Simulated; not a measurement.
## Density-of-states calculation, with input and output: TiPbO$_{3}$ (part 2 of 2)

Continued. System: TiPbO$_{3}$ (5 atoms in the cell). Method: DFT HSE06, scalar-relativistic, plane waves, PAW, no spin polarisation; cutoff 420 eV, 4×4×4 k-mesh, Gaussian smearing of 0.05 eV. The structure derives from an entry of the Crystallography Open Database.

Geometry of the input (Å; fractional positions):
```
3.8903  0.0000  0.0000
0.0000  3.8903  0.0000
0.0000  0.0000  4.1689
Ti 0.5000  0.5000  0.5367
Pb 0.0000  0.0000  0.0036
O  0.5000  0.5000  0.1102
O  0.5000  0.0000  0.6153
O  0.0000  0.5000  0.6153
```

```
hybrid outer 3: dexx = +1.151e-9 eV, tail = 8.15e-10 eV, Δε = 1.41e-4 eV (about 2.60e-5 eV left of the loop's levels), ΔF = 1.88e-4 eV/Å (tail 4.21e-4)
hybrid SCF converged: 3 outer / 16 inner (+2 warm-up), last move |dexx| = 1.15e-9 eV, tail = 8.15e-10 eV
Stability not checked: this state was not tested for a lower state beside it, because the functional holds exact exchange (a hybrid, or Hartree-Fock), whose exchange loop this test does not read (fock_operator; see scf.lower_state_search)
Free energy (F): -16114.896978 eV
Frozen-core exchange: fock
Harris-Foulkes:  -16114.896978 eV  (|F-HF|=5.82e-11)
Internal energy: -16114.896978 eV  (E = F + TS)
E sigma→0 (E₀):  -16114.896978 eV
Fermi energy:    11.258687 eV
--- Per-component energies (eV) ---
  E_band       = -265.536760
  E_kinetic    = 1087.960510
  E_local      = -2669.523916  (includes V_loc(G=0)·N_el)
  E_nonlocal   = 490.747375
  E_hartree    = 1028.255692
  E_xc         = -434.620262
  E_vxc        = -431.294717  (∫ρ·V_xc dr)
  E_exx        = -129.159120  (= α·E_x^exact, valence–valence)
  E_paw        = -11903.581999  (= ΣΔE_a)
  E_vpaw       = -541.626647  (= ΣTr[D̂ρ^β])
  E_aug_tail   = 0.007457  (compensation charges beyond the density's cutoff)
  E_ewald      = -3585.061710
  E_core_change = 0.078994  (= ΣΔE_core)
  E_smearing   = -0.000000  (= −TS)
  E_closure    = 0.000000  (closes the sum)
  Σ components = -16114.896978   (vs F -16114.896978, Δ=1.82e-12)
--- Forces (eV/Å), atoms counted from 1 ---
  atom   1  Ti    -0.00000000     0.00000000    -0.29983698
  atom   2  Pb    -0.00000000     0.00000000    -0.22998856
  atom   3  O     -0.00000000     0.00000000     0.51229985
  atom   4  O     -0.00000000     0.00000000     0.00875458
  atom   5  O      0.00000000     0.00000000     0.00875458
  max |Σ_I F_I| component: 1.65e-5 eV/Å
--- Stress (GPa, compression-positive) ---
       -0.978579       0.000000       0.000000
        0.000000      -0.978579       0.000000
        0.000000       0.000000      -1.397980
  P = ⅓ Tr σ = -1.1184 GPa (-11.184 kbar)
--- Band table (eV; the first three rows and the last of 18) ---
  k-point 0: bands = ["-51.6253", "-26.3592", "-26.2196", "-26.2196", "-10.3779", "-9.2349", "-9.0510", "-7.1391", "-7.1391", "-7.1017", "-7.0449", "-6.9743", "3.3653", "5.1711", "5.1711", "5.7226", "7.0295", "7.0295", "7.4189", "7.4657", "8.0143", "8.0143", "12.7255", "13.7927", "13.7927", "15.1353", "15.4065", "17.3618", "18.8801", "18.8801", "20.6288", "21.6015", "22.7272", "25.8428", "25.8428"]
  k-point 1: bands = ["-51.6252", "-26.3746", "-26.2187", "-26.2187", "-10.2017", "-9.1957", "-9.0142", "-7.1526", "-7.1526", "-7.1007", "-7.0360", "-7.0250", "2.4707", "5.2145", "5.2145", "5.7793", "6.8542", "6.8542", "7.3404", "7.9232", "8.0964", "8.0964", "12.7261", "14.2434", "14.2434", "15.1423", "15.3570", "16.4879", "18.3237", "18.3237", "21.3363", "22.7045", "24.3483", "25.9891", "25.9891"]
  k-point 2: bands = ["-51.6250", "-26.3899", "-26.2179", "-26.2179", "-10.0112", "-9.1546", "-8.9851", "-7.1660", "-7.1660", "-7.0998", "-7.0775", "-7.0274", "1.8988", "5.1080", "5.2432", "5.2432", "6.7303", "6.7303", "7.2654", "8.1585", "8.1585", "9.2687", "12.7267", "13.5728", "14.7163", "14.7163", "15.1484", "17.3410", "17.8012", "17.8012", "22.2377", "24.1385", "25.0744", "25.9777", "25.9777"]
  k-point 17: bands = ["-51.6223", "-26.3813", "-26.2849", "-26.2849", "-9.1182", "-9.1182", "-8.9919", "-7.0700", "-7.0615", "-6.8665", "-6.7902", "-6.7902", "2.3897", "3.8819", "3.8819", "3.9803", "4.7889", "5.0800", "5.3258", "8.6674", "8.6674", "8.9283", "14.4828", "14.4828", "14.9529", "17.6285", "17.7491", "17.7491", "17.9712", "18.4751", "21.8788", "21.8788", "23.1888", "26.2557", "27.9065"]
--- Löwdin populations: 5 sites ---
  site symbol       q [e]
     0     Ti     10.5333
     1     Pb     12.9661
     2      O      6.7259
     3      O      6.7942
     4      O      6.7942
  spilling = 0.004234 (of n_electrons = 44.000000)
```

## File populations.tsv
```
# site	symbol	l	j	q
# orbitals = lowdin
# n_electrons = 44.000000
# spilling = 0.004234
0	Ti	0_3S	-	1.915378
0	Ti	0_4S	-	0.454348
0	Ti	1_3P	-	5.982216
0	Ti	2_3D	-	2.181356
1	Pb	0_6S	-	1.895379
1	Pb	1_6P	-	1.076174
1	Pb	2_5D	-	9.994583
2	O	0_2S	-	1.794546
2	O	1_2P	-	4.931332
3	O	0_2S	-	1.772988
3	O	1_2P	-	5.021212
4	O	0_2S	-	1.772988
4	O	1_2P	-	5.021212
```

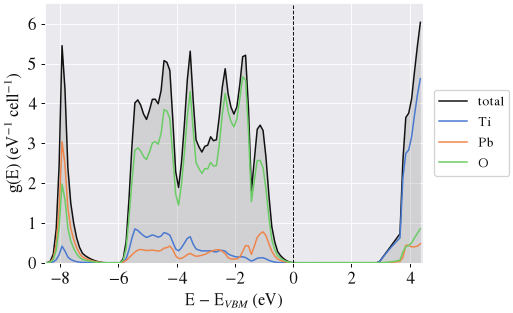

Fig. 1: Density of states (projected on Löwdin-orthogonalised atomic shells), with energies from the valence-band top. There is a gap of 2.93 eV on the k-point mesh.

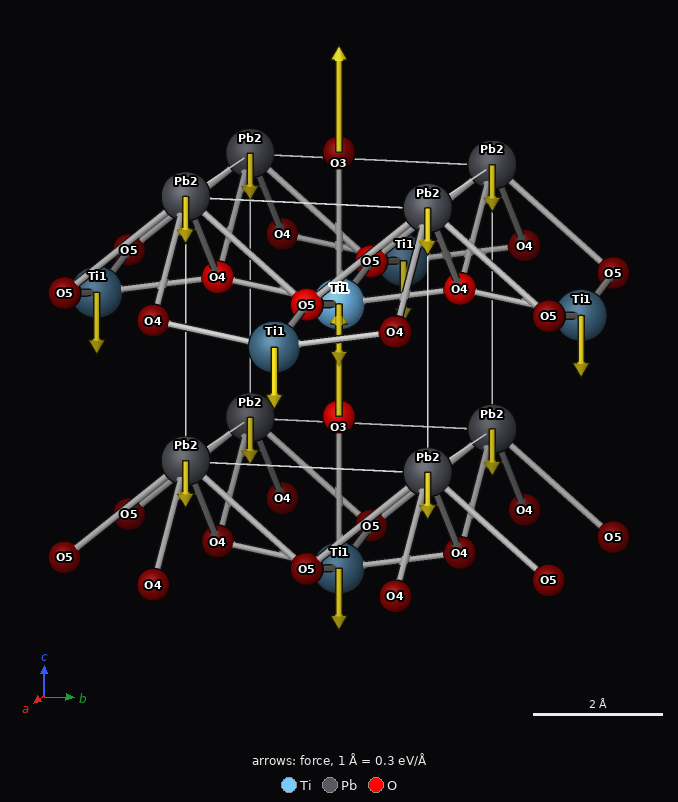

Fig. 2: Forces on the atoms as yellow arrows (ball-and-stick view of the cell of the calculation, seen slightly off an axis; neighbours outside the cell are drawn fainter; atoms are numbered from 1 in the order of the input); the smallest are left out. The largest act on O3 (0.51 eV/Å); Ti1 (0.30 eV/Å); Pb2 (0.23 eV/Å). The geometry is not a stationary point of this energy.

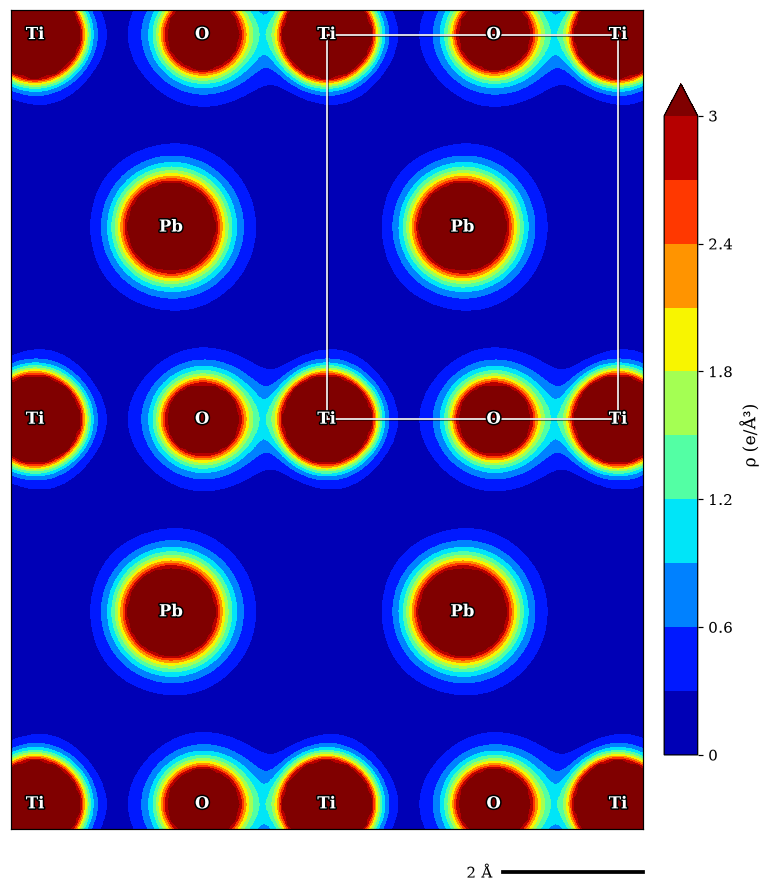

Fig. 3: Valence charge density (pseudo) on the (110) plane of the conventional cell. The section cuts through Ti, Pb and O sites. Ti–O (1.78 Å): ρ at the midpoint is about 1.2 e/Å³. Away from the nuclei the density in this plane falls to 0.03 e/Å³ at its lowest. In a PAW calculation such maps are meaningful between the atoms, not at the nuclei.

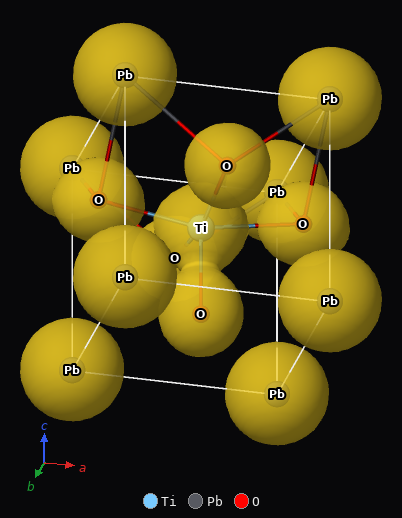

Fig. 4: Isosurface of the valence electron density at 0.8 e/Å³ (yellow), seen at an oblique angle. Sticks mark near contacts. The outline is the cell set on symmetry axes. At this value the density breaks into separate islands; it holds about 75 % of the electrons treated as valence (semicore included). It is pinched off along the Pb–O (2.53 Å) and Ti–O (1.97 Å) contacts. On the grid the lowest density along these lines, outside the cores, is 1.1 e/Å³ (Ti–O, 1.78 Å), 0.28 e/Å³ (Pb–O, 2.53 Å) and 0.68 e/Å³ (Ti–O, 1.97 Å).

## Results in brief

| quantity | value |
| --- | --- |
| outcome | converged |
| space group (tolerance 0.01 Å) | P4mm (99) |
| electrons treated | 44 |
| free energy | −16114.8970 eV |
| Fermi energy | 11.259 eV |
| gap on the k-point mesh | 2.93 eV |
| pressure | −1.12 GPa |
| largest force (length of the vector) | 0.512 eV/Å |
| wall time | 20 s (CPU time 66 s) |
| peak memory | 1.3 GiB |

Warnings of the run: the exchange loop's threshold is looser than advised for the stress; the SCF threshold is looser than advised for the printed stress. Spin–orbit coupling is left out, which matters for Pb.

Hardware: 4 threads of Arm Neoverse V2. The host was shared with other jobs. The program was a development build.
